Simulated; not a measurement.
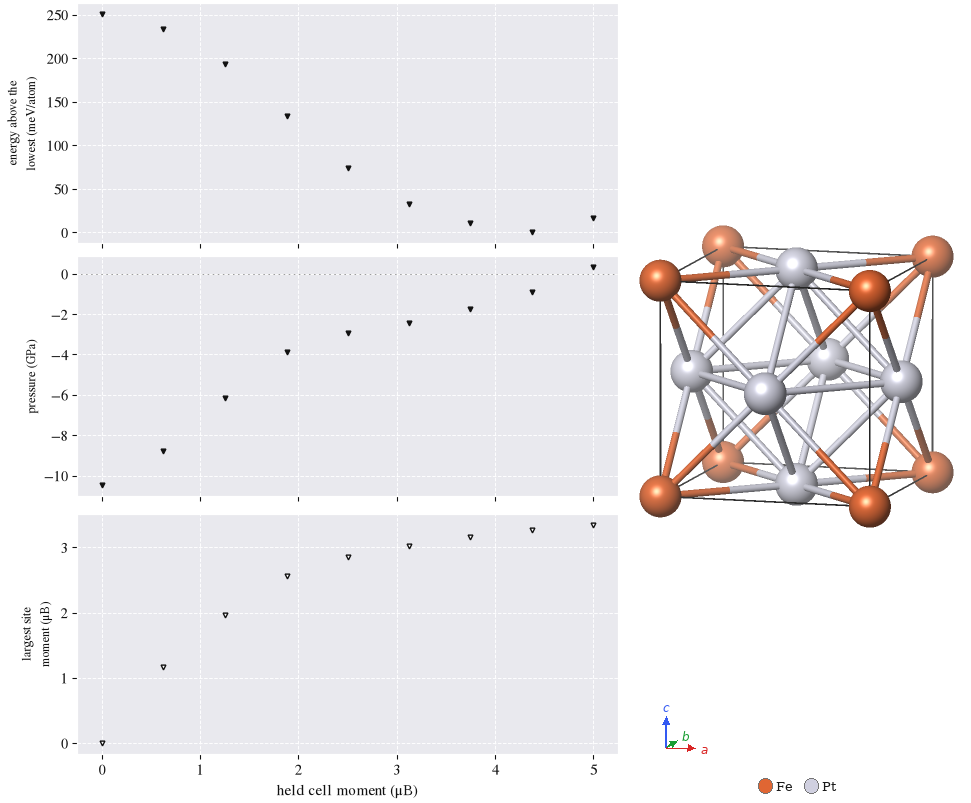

The figure shows the energy above the lowest, pressure and largest site moment against held cell moment for FePt₃, space group Pm-3m (No. 221). The conventional cell is drawn beside the plot.

Structure:
```xyz
4
Lattice="3.8640 0.0000 0.0000 0.0000 3.8640 0.0000 0.0000 0.0000 3.8640" Properties=species:S:1:pos:R:3 pbc="T T T"
Fe    0.0000    0.0000    0.0000
Pt    0.0000    1.9320    1.9320
Pt    1.9320    0.0000    1.9320
Pt    1.9320    1.9320    0.0000
```

How it was computed, with an electronic-structure code: fixed-spin-moment curve at fixed atoms: the total collinear moment of the cell is held, energies count from the lowest point of the curve, pressure is positive in compression; plane-wave DFT of a periodic cell. Level: PBEsol, collinear spin.

- cell charge: 0 e
- exact exchange fraction: 0
- potentials: PAW default
- wave cutoff: 420 eV
- k mesh: 12x12x12
- occupation rule: Gaussian
- occupation width: 0.1 eV

**Where is the energy above the lowest lowest, and are there other minima?**

The lowest computed point is at held cell moment 4.38 μB (0 meV/atom), in a single well.

**How does the pressure vary with held cell moment?**

It rises from −10.5 GPa at held cell moment 0.00 μB to 0.3 GPa at 5.00 μB, and changes sign near 4.84 μB.

**How does the largest site moment vary with held cell moment?**

It rises from 0.000 μB at held cell moment 0.00 μB to 3.344 μB at 5.00 μB.

Note: one run started without moments.

Cost: 9 timed runs behind this (PBEsol single point; inputs of 4 atoms) took 6.1 to 16 s of wall time each (median 11 s), on one thread of AMD EPYC 9R45 (Zen 5). Launch command: `dft run input.yaml --threads 1 --pin off --max-ram 2560MiB --backend cpu --events-out ev --progress --plain --runs-dir out`. The hosts were shared, and the program was a development build.
